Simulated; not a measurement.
Consider ScAg2.

Space group I4/mmm. The cell comes from a database of computed structures, not from a measurement.

```cif
data_structure
_symmetry_space_group_name_H-M 'P 1'
_symmetry_Int_Tables_number 1
_cell_length_a 3.5383
_cell_length_b 3.5383
_cell_length_c 8.9264
_cell_angle_alpha 90.000
_cell_angle_beta 90.000
_cell_angle_gamma 90.000
_cell_volume 111.75
loop_
_atom_site_label
_atom_site_type_symbol
_atom_site_fract_x
_atom_site_fract_y
_atom_site_fract_z
_atom_site_occupancy
Sc1 Sc 0.00000 0.00000 0.00000 1
Sc2 Sc 0.50000 0.50000 0.50000 1
Ag1 Ag 0.50000 0.50000 0.16664 1
Ag2 Ag 0.00000 0.00000 0.66664 1
Ag3 Ag 0.00000 0.00000 0.33336 1
Ag4 Ag 0.50000 0.50000 0.83336 1
```

Level of theory: DFT PBE, scalar-relativistic, plane waves, PAW.

Question: What makes up the frontier states of this crystal?

Answer: The calculation finds no gap at the Fermi level.
The states at the Fermi level: Sc 3d (75 %), Ag 5s (10 %) and Sc 4s (10 %) by Löwdin projection on a minimal orbital set; in space Ag about 60 % and Sc about 40 %. The two measures disagree here: the projection uses a minimal set of atomic orbitals, while the spatial cells share out diffuse density by volume.

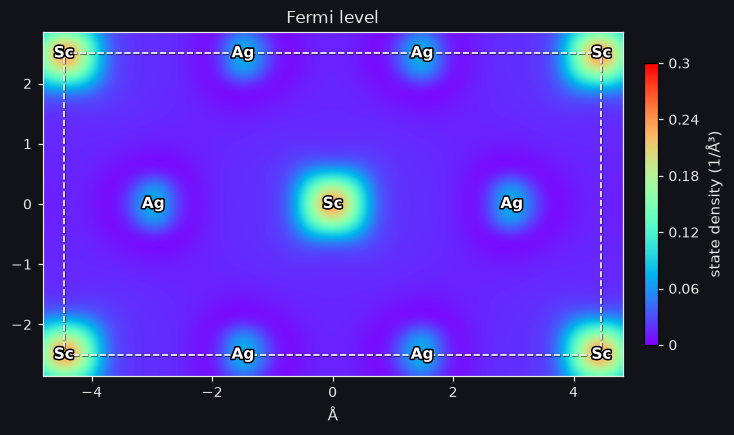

Computed densities of these states (window −0.25 to +0.25 eV about the Fermi level) on the (11̄0) plane of the conventional cell.

Core electrons are frozen (PAW), so the fields are smoothed inside the atomic spheres.

Timing: of two timed runs behind this (inputs of 3 atoms), the shorter took 12 s of wall time and the longer 38 s, on one thread of Arm Neoverse N1. Launch command: `dft run input.yaml --threads 1 --pin off --max-ram 2560MiB --backend cpu --events-out ev --progress --plain --runs-dir out`. The hosts were shared, so the times are rough. The program was a development build.
